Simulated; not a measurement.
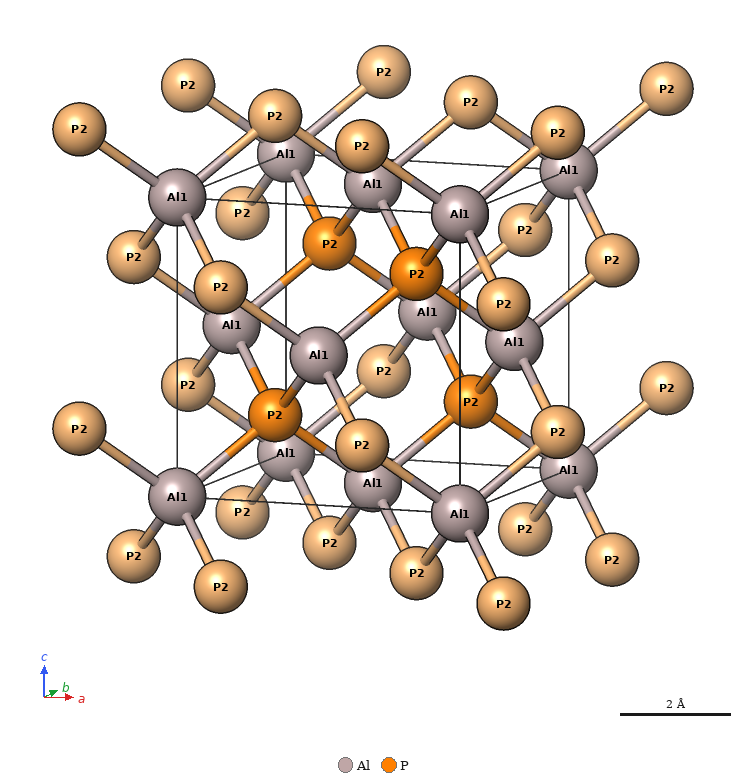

Figure 1. The structure (ball-and-stick view of the cell 4 times as large as that of the calculation, set on its symmetry axes, seen slightly off an axis; neighbours outside the cell are drawn fainter; atoms are numbered from 1 in the order of the input). Near neighbours in the crystal (not all of them lie inside the picture): Al has 4 P at 2.40 Å; P has 4 Al at 2.40 Å.

## Two runs on AlP

System: AlP (2 atoms in the cell).
Method of run A: DFT PBE, scalar-relativistic, plane waves, PAW, no spin polarisation.

The structure derives from an entry of the Crystallography Open Database. Text and figures count atoms from 1; the logs count them from 0 in places.

### The input, run A
```yaml
crystal:
  lattice:
    - [0.0, 2.7721236948, 2.7721236948]
    - [2.7721236948, 0.0, 2.7721236948]
    - [2.7721236948, 2.7721236948, 0.0]
  atoms:
    - { symbol: Al, position: [0.0, 0.0, 0.0] }
    - { symbol: P, position: [0.75, 0.75, 0.75] }
basis:
  ecutwfc: 420
kpoints:
  mp_grid: { grid: [8, 8, 8] }
hamiltonian:
  xc: pbe
scf:
  occupations: { method: fixed }
output:
  forces: true
  stress: true
  eigenvalues: true
  write_density: true
  write_potential: true
  elf: true
  volumetric_format: npy
```

Launched with:
```bash
dft run input.yaml --threads 1 --pin off --max-ram 3072MiB --backend cpu --events-out ev --progress --plain --runs-dir out
```

Hardware: 1 thread of AMD EPYC (Zen 5), 64 GiB of memory available, shared host.

### Output, shortened to warnings, some set-up lines, iterations and results (run A)
```
Basis set: ecut = 420 eV, 869 PW (Γ), exchange–correlation on 54×54×54 points (8 copies of the dense FFT grid, shifted against one another)
Symmetry: 24 space group operations
k-points: 29 of 512 (time reversal used)
Initial density: superposition of atomic densities (neutral atoms: chi_scale 0, normalization atom), corrected by the library's trained network
[...]
SCF iter   1: F=—  HF=-1294.439444 eV  |F-HF|=—  |Δ(HF+E_count)|=         —  Δρ=1.40e-3  dr2=1.47e-3  ethr=1.77e-3  ⟨swp⟩=5.4  Hψ=1694  notcnv=0  defer=51
SCF iter   2: F=—  HF=-1294.439070 eV  |F-HF|=—  |Δ(HF+E_count)|=   3.74e-4  Δρ=4.19e-4  dr2=6.57e-5  ethr=1.83e-5  ⟨swp⟩=2.7  Hψ=633  notcnv=0  defer=56
SCF iter   3: F=—  HF=-1294.439119 eV  |F-HF|=—  |Δ(HF+E_count)|=   4.96e-5  Δρ=1.78e-4  dr2=1.01e-5  ethr=8.22e-7  ⟨swp⟩=2.0  Hψ=314  notcnv=0  defer=52
SCF iter   4: F=—  HF=-1294.439132 eV  |F-HF|=—  |Δ(HF+E_count)|=   1.26e-5  Δρ=1.73e-5  dr2=2.23e-7  ethr=1.26e-7  ⟨swp⟩=2.7  Hψ=363  notcnv=0  defer=53
SCF iter   5: F=-1294.439132 eV  HF=-1294.439132 eV  |F-HF|=5.30e-9  |Δ(HF+E_count)|=   4.15e-8  Δρ=4.71e-6  dr2=1.27e-8  ethr=2.78e-9  ⟨swp⟩=2.1  Hψ=349  notcnv=0  defer=52
SCF iter   6: F=-1294.439132 eV  HF=-1294.439132 eV  |F-HF|=4.61e-10  |Δ(HF+E_count)|=  4.23e-11  Δρ=1.03e-6  dr2=6.54e-10  ethr=1.58e-10  ⟨swp⟩=12.0  Hψ=2397  notcnv=0
SCF 1 converged in 6 iterations: F = -1294.439132 eV  dr2 = 6.54e-10
SCF converged after 6 iterations
Free energy (F): -1294.439132 eV
Harris-Foulkes:  -1294.439132 eV  (|F-HF|=4.61e-10)
Internal energy: -1294.439132 eV  (E = F + TS)
E sigma→0 (E₀):  -1294.439132 eV
Fermi energy:    4.611935 eV
--- Per-component energies (eV) ---
  E_band       = 2.234192
  E_kinetic    = 92.495356
  E_local      = -85.590954  (includes V_loc(G=0)·N_el)
  E_nonlocal   = 44.260315
  E_hartree    = 25.834055
  E_xc         = -100.993755
  E_vxc        = -89.353698  (∫ρ·V_xc dr)
  E_paw        = -1036.767617  (= ΣΔE_a)
  E_vpaw       = -11.245089  (= ΣTr[D̂ρ^β])
  E_aug_tail   = 0.000001  (compensation charges beyond the density's cutoff)
  E_ewald      = -233.676533
  E_smearing   = -0.000000  (= −TS)
  E_closure    = -0.000000  (closes the sum)
  Σ components = -1294.439132   (vs F -1294.439132, Δ=0.00e0)
--- Forces (eV/Å), atoms counted from 1 ---
  atom   1  Al    -0.00000000     0.00000000     0.00000000
  atom   2  P      0.00000000    -0.00000000    -0.00000000
  max |Σ_I F_I| component: 4.63e-17 eV/Å
--- Stress (GPa, compression-positive) ---
       -1.571127       0.000000      -0.000000
        0.000000      -1.571127       0.000000
        0.000000       0.000000      -1.571127
  P = ⅓ Tr σ = -1.5711 GPa (-15.711 kbar)
```

The input of run B differs as follows (lines with − go, lines with + come):
```diff
-  ecutwfc: 420
+  ecutwfc: "700 eV"
+  mixing: { preconditioner: resta }
-  write_density: true
-  write_potential: true
-  elf: true
-  volumetric_format: npy
```

How does run B compare with run A?

The free energy of run B is 0.42 meV per atom lower, which comes mainly from the change of cutoff or grids; a solver setting shouldn't move a converged energy. More plane waves can only lower the energy of a fixed Hamiltonian, so the higher cutoff gives the lower value. The number of SCF iterations is the same. The plane waves at Γ go from 869 to 1807.

### Output, shortened to warnings, some set-up lines, iterations and results (run B)
```
Basis set: ecut = 700 eV, 1807 PW (Γ), exchange–correlation on 72×72×72 points (8 copies of the dense FFT grid, shifted against one another)
Symmetry: 24 space group operations
k-points: 29 of 512 (time reversal used)
Initial density: superposition of atomic densities (neutral atoms: chi_scale 0, normalization atom), corrected by the library's trained network
[...]
SCF iter   1: F=—  HF=-1294.440333 eV  |F-HF|=—  |Δ(HF+E_count)|=         —  Δρ=1.39e-3  dr2=1.46e-3  ethr=1.77e-3  ⟨swp⟩=5.5  Hψ=1703  notcnv=0  defer=52
SCF iter   2: F=—  HF=-1294.439962 eV  |F-HF|=—  |Δ(HF+E_count)|=   3.71e-4  Δρ=6.70e-4  dr2=3.28e-4  ethr=1.83e-5  ⟨swp⟩=2.5  Hψ=610  notcnv=0  defer=56
SCF iter   3: F=—  HF=-1294.439972 eV  |F-HF|=—  |Δ(HF+E_count)|=   1.04e-5  Δρ=1.79e-4  dr2=1.54e-5  ethr=4.10e-6  ⟨swp⟩=2.4  Hψ=399  notcnv=0  defer=52
SCF iter   4: F=—  HF=-1294.439984 eV  |F-HF|=—  |Δ(HF+E_count)|=   1.21e-5  Δρ=1.17e-4  dr2=9.31e-6  ethr=1.93e-7  ⟨swp⟩=2.0  Hψ=348  notcnv=0  defer=44
SCF iter   5: F=—  HF=-1294.439981 eV  |F-HF|=—  |Δ(HF+E_count)|=   3.24e-6  Δρ=2.66e-5  dr2=4.23e-7  ethr=1.16e-7  ⟨swp⟩=2.7  Hψ=347  notcnv=0  defer=44
SCF iter   6: F=-1294.439981 eV  HF=-1294.439981 eV  |F-HF|=2.31e-9  |Δ(HF+E_count)|=   7.60e-9  Δρ=4.04e-6  dr2=1.01e-8  ethr=1.25e-9  ⟨swp⟩=9.2  Hψ=1855  notcnv=0
SCF 1 converged in 6 iterations: F = -1294.439981 eV  dr2 = 1.01e-8
SCF converged after 6 iterations
Free energy (F): -1294.439981 eV
Harris-Foulkes:  -1294.439981 eV  (|F-HF|=2.31e-9)
Internal energy: -1294.439981 eV  (E = F + TS)
E sigma→0 (E₀):  -1294.439981 eV
Fermi energy:    4.611905 eV
--- Per-component energies (eV) ---
  E_band       = 2.233647
  E_kinetic    = 92.495575
  E_local      = -85.590832  (includes V_loc(G=0)·N_el)
  E_nonlocal   = 44.259393
  E_hartree    = 25.834146
  E_xc         = -100.993476
  E_vxc        = -89.353781  (∫ρ·V_xc dr)
  E_paw        = -1036.768254  (= ΣΔE_a)
  E_vpaw       = -11.245713  (= ΣTr[D̂ρ^β])
  E_aug_tail   = -0.000000  (compensation charges beyond the density's cutoff)
  E_ewald      = -233.676533
  E_smearing   = -0.000000  (= −TS)
  E_closure    = 0.000000  (closes the sum)
  Σ components = -1294.439981   (vs F -1294.439981, Δ=0.00e0)
--- Forces (eV/Å), atoms counted from 1 ---
  atom   1  Al    -0.00000000     0.00000000     0.00000000
  atom   2  P      0.00000000    -0.00000000     0.00000000
  max |Σ_I F_I| component: 9.25e-18 eV/Å
--- Stress (GPa, compression-positive) ---
       -1.573239      -0.000000      -0.000000
        0.000000      -1.573239       0.000000
        0.000000       0.000000      -1.573239
  P = ⅓ Tr σ = -1.5732 GPa (-15.732 kbar)
```

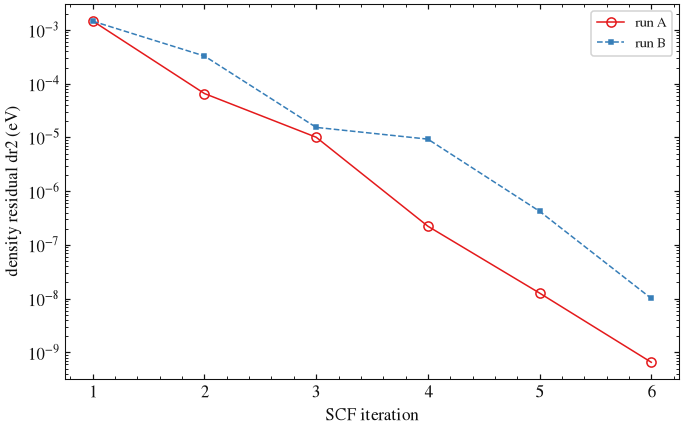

Figure 2. Convergence of the two runs: density residual dr2 against the SCF iteration. Run A takes 6 iterations in all, and run B takes 6.

### The two runs side by side

```tsv
quantity	run A	run B
outcome	converged	converged
free energy per atom (eV)	−647.2196	−647.2200
gap on the mesh (eV)	1.67	1.67
pressure (GPa)	−1.57	−1.57
largest force (eV/Å)	0.000	0.000
SCF iterations	6	6
irreducible k-points	29	29
plane waves at Γ	869	1807
wall time (shared host)	0.72 s	0.93 s
```
